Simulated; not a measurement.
## InSe: band-structure calculation (part 2 of 2)

InSe (C2/m, 4 atoms in the cell); DFT, LDA, PAW with the program's default frozen-core files, scalar-relativistic, no spin polarisation; cutoff 420 eV, 7×7×6 k-mesh, Fermi–Dirac smearing of 0.03 eV. The structure derives from a Materials Project entry. It belongs to a series of runs on one base structure; here: PAW files in place of LAPW.

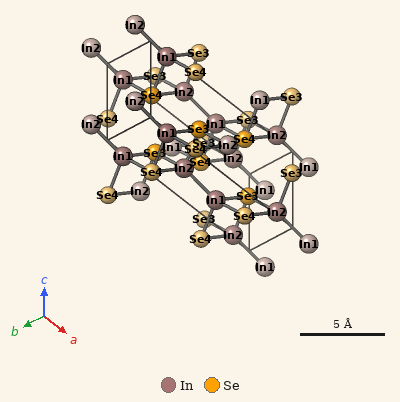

**Figure 1.** The structure as given in the input (ball-and-stick view of the cell 2 times as large as that of the calculation, set on its symmetry axes, seen at an oblique angle; neighbours outside the cell are drawn fainter; atoms are numbered from 1 in the order of the input).

## File rho_z.tsv
```
# z_ang	rho[e/angstrom^3]
# format = dft-planar-average/11
# lattice	5.826392878	-2.054648955	0.000000000
# lattice	5.826392878	2.054648955	0.000000000
# lattice	-1.723233014	0.000000000	4.771347858
# sites	4
# site	49	-0.339770860	0.000000000	4.547851435
# site	49	10.269323602	0.000000000	0.223496423
# site	34	3.380671545	0.000000000	1.579527893
# site	34	6.548881197	0.000000000	3.191819964
0.000000	8.468205e-1
0.140917	8.198700e-1
0.281833	7.430738e-1
0.422750	6.305976e-1
0.563666	5.072940e-1
0.704583	3.976537e-1
0.845499	3.179053e-1
0.986416	2.812069e-1
1.127333	3.024190e-1
1.268249	4.008492e-1
1.409166	5.806174e-1
1.550082	7.750151e-1
1.690999	8.487440e-1
1.831915	7.351218e-1
1.972832	5.228567e-1
2.113748	3.404311e-1
2.254665	2.348507e-1
2.395582	1.886847e-1
2.536498	1.765177e-1
2.677415	1.886847e-1
2.818331	2.348507e-1
2.959248	3.404311e-1
3.100164	5.228567e-1
3.241081	7.351218e-1
3.381998	8.487440e-1
3.522914	7.750151e-1
3.663831	5.806174e-1
3.804747	4.008492e-1
3.945664	3.024190e-1
4.086580	2.812069e-1
4.227497	3.179053e-1
4.368414	3.976537e-1
4.509330	5.072940e-1
4.650247	6.305976e-1
4.791163	7.430738e-1
4.932080	8.198700e-1
```

## File v_z.tsv
```
# z_ang	v_es[eV]	v_tot[eV]
# format = dft-planar-average/11
# xc	lda
# density_cutoff_ev	1680
# datasets	In=:simpson_from_first_knot:soft:shift=-1837118	Se=:simpson_from_first_knot:soft:shift=-2261459
# lattice	5.826392878	-2.054648955	0.000000000
# lattice	5.826392878	2.054648955	0.000000000
# lattice	-1.723233014	0.000000000	4.771347858
# sites	4
# site	49	-0.339770860	0.000000000	4.547851435
# site	49	10.269323602	0.000000000	0.223496423
# site	34	3.380671545	0.000000000	1.579527893
# site	34	6.548881197	0.000000000	3.191819964
0.000000	-6.124746e-1	-1.231256e1
0.140917	-4.061296e-1	-1.202234e1
0.281833	1.872049e-1	-1.119090e1
0.422750	1.093362e0	-9.930228e0
0.563666	2.187597e0	-8.416730e0
0.704583	3.231686e0	-6.938659e0
0.845499	4.060696e0	-5.697554e0
0.986416	4.799172e0	-4.600815e0
1.127333	5.585362e0	-3.544969e0
1.268249	6.310856e0	-2.648341e0
1.409166	6.846107e0	-2.012278e0
1.550082	7.232535e0	-1.554321e0
1.690999	7.527430e0	-1.184927e0
1.831915	7.744701e0	-8.747564e-1
1.972832	7.907125e0	-6.045120e-1
2.113748	8.034702e0	-3.724853e-1
2.254665	8.154210e0	-1.736434e-1
2.395582	8.243408e0	-4.089733e-2
2.536498	8.268186e0	-3.515358e-3
2.677415	8.243408e0	-4.089733e-2
2.818331	8.154210e0	-1.736434e-1
2.959248	8.034702e0	-3.724853e-1
3.100164	7.907125e0	-6.045120e-1
3.241081	7.744701e0	-8.747564e-1
3.381998	7.527430e0	-1.184927e0
3.522914	7.232535e0	-1.554321e0
3.663831	6.846107e0	-2.012278e0
3.804747	6.310856e0	-2.648341e0
3.945664	5.585362e0	-3.544969e0
4.086580	4.799172e0	-4.600815e0
4.227497	4.060696e0	-5.697554e0
4.368414	3.231686e0	-6.938659e0
4.509330	2.187597e0	-8.416730e0
4.650247	1.093362e0	-9.930228e0
4.791163	1.872049e-1	-1.119090e1
4.932080	-4.061296e-1	-1.202234e1
```

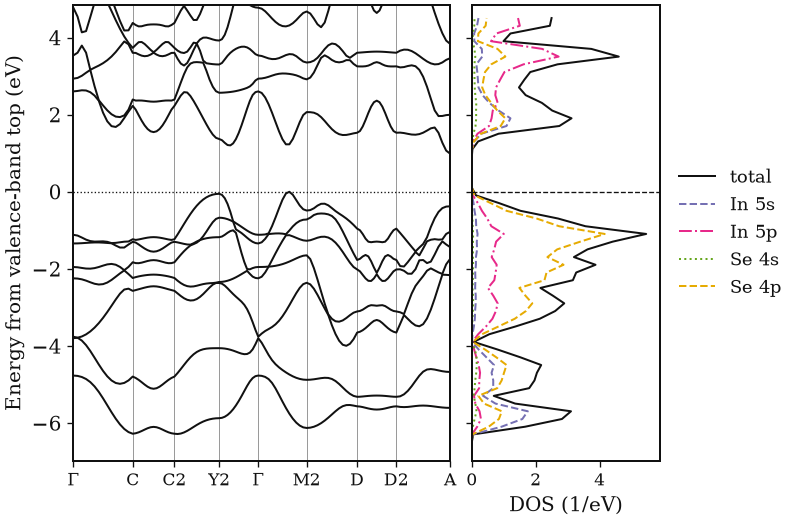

**Figure 2.** Band structure along Γ–C–C2–Y2–Γ–M2–D–D2–A and density of states (projected on Löwdin-orthogonalised atomic shells), with energies from the valence-band top. There is a gap of 0.99 eV on this path, indirect, from between Γ and M2 to A.

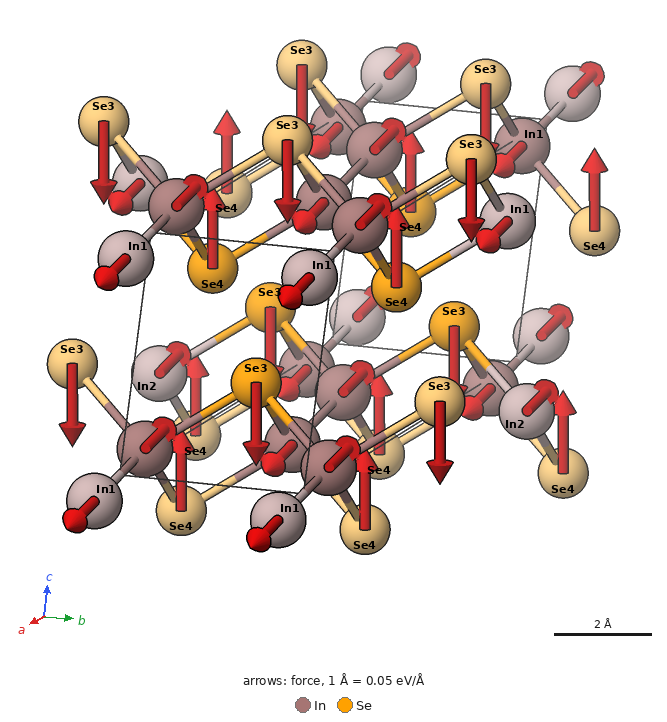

**Figure 3.** Forces on the atoms as red arrows (ball-and-stick view of the cell 2 times as large as that of the calculation, set on its symmetry axes, seen slightly off an axis; neighbours outside the cell are drawn fainter; atoms are numbered from 1 in the order of the input). The largest act on Se3, Se4 (0.09 eV/Å); In1, In2 (0.08 eV/Å). The geometry is not a stationary point of this energy.

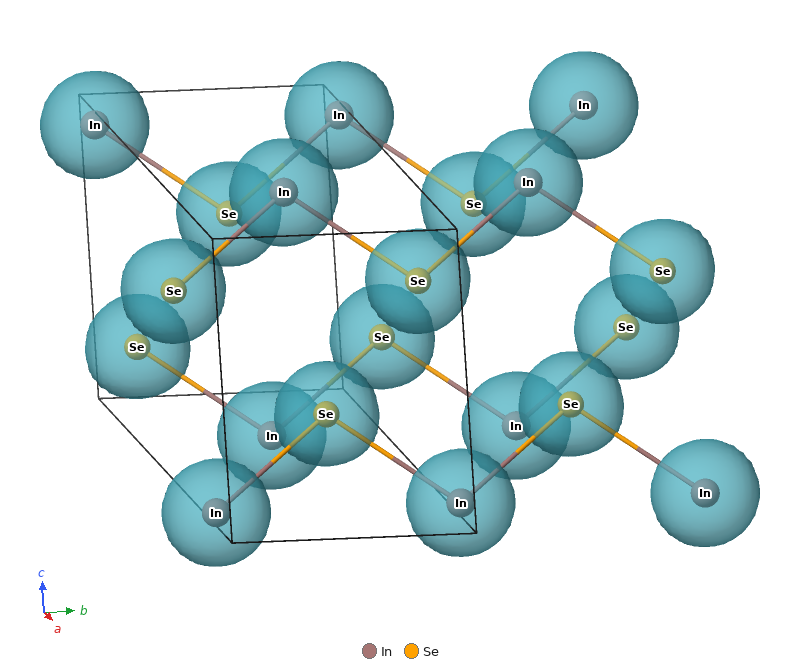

**Figure 4.** Isosurface of the valence pseudo-density at 0.8 e/Å³ (cyan), seen slightly off an axis. Sticks mark near contacts. The outline is the cell set on symmetry axes. At this value the density breaks into separate islands; it holds about 70 % of the electrons treated as valence (semicore included). It is pinched off along the In–Se (2.68 Å) and In–In (2.80 Å) contacts. On the grid the lowest density along these lines, outside the cores, is 0.37 e/Å³ (In–Se, 2.68 Å) and 0.33 e/Å³ (In–In, 2.80 Å). The fields are those of the smooth PAW valence density.

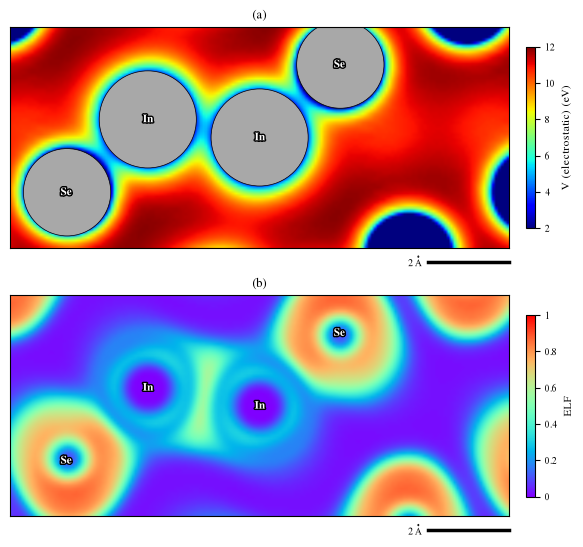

**Figure 5.** (a) electrostatic potential (local pseudopotential plus Hartree) felt by an electron; (b) ELF on the (010) plane of the conventional cell. Grey discs, where drawn, cover atomic cores. Atoms in the plane: In and Se. In–Se (2.69 Å): the ELF is about 0.50 at the midpoint. In–In (2.80 Å): the ELF is about 0.55 at the midpoint. Outside the cores the potential energy rises away from the atoms and is highest about 2.1 Å from the nearest atoms; outside the discs it spans about 10 eV, and its zero is arbitrary.

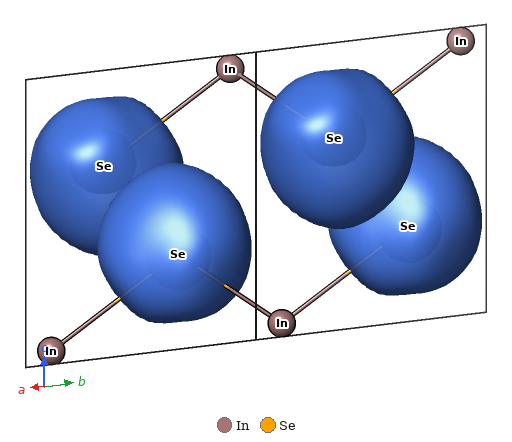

**Figure 6.** Isosurface of the ELF at 0.65 (blue), seen along [110]. Only the valence region is drawn (cores and ρ < 0.01 e/Å³ removed). Sticks mark near contacts. The outline is the cell set on symmetry axes. Along the contacts the grid gives the following. In–Se (2.68 Å): the ELF is about 0.50 at the midpoint. In–In (2.80 Å): the ELF is about 0.55 at the midpoint.

This output came from the following input.

## Input file
```yaml
crystal:
  lattice:
    - [5.8263928781, -2.054648955, 0.0]
    - [5.8263928781, 2.054648955, 0.0]
    - [-1.723233014, 0.0, 4.7713478577]
  atoms:
    - { symbol: In, position: [0.11179675, 0.11179675, 0.95315864] }
    - { symbol: In, position: [0.88820325, 0.88820325, 0.04684136] }
    - { symbol: Se, position: [0.33907241, 0.33907241, 0.33104438] }
    - { symbol: Se, position: [0.66092759, 0.66092759, 0.66895562] }
kpoints:
  mp_grid: { grid: [7, 7, 6] }
  band_path:
    path:
      - [0.0, 0.0, 0.0]
      - [-0.2851449303, 0.2851449303, 0.0]
      - [-0.7148550697, -0.2851449303, 0.0]
      - [-0.5, -0.5, 0.0]
      - [0.0, 0.0, 0.0]
      - [-0.5, -0.5, 0.5]
      - [-0.7422775888, -0.2577224112, 0.5]
      - [-0.2577224112, 0.2577224112, 0.5]
      - [0.0, 0.0, 0.5]
    npoints: 14
scf:
  occupations: { method: fermi_dirac, width: 0.03 }
hamiltonian:
  xc: lda
  pseudopotentials: { kind: paw }
output:
  forces: true
  stress: true
  eigenvalues: true
  efg: { contact_densities: true }
  populations: true
  bader: true
  dos: { projected: true, de: 0.2, e_range: [-14, 8] }
  write_density: true
  write_potential: true
  elf: true
  volumetric_format: npy
```

Launched with:
```bash
dft run input.yaml --threads 1 --pin off --max-ram 4096MiB --backend cpu --events-out ev --progress --plain --runs-dir out
```

## Results in brief

```tsv
quantity	value
outcome	converged
space group (tolerance 0.01 Å)	C2/m (12)
electrons treated	58
free energy	−21682.6055 eV
Fermi energy	7.365 eV
pressure	−2.79 GPa
field gradient V_zz (10²¹ V/m²)	In −12.67, In −12.67, Se −8.05, Se −8.05
electronic character	gap of 0.99 eV
largest force (length of the vector)	0.090 eV/Å
hardware	1 thread of Arm Neoverse V2, 24 GiB of memory available, shared host
wall time	56 s
peak memory	0.62 GiB
```

## Notes

Warnings of the run: the field gradients leave out spin–orbit coupling.
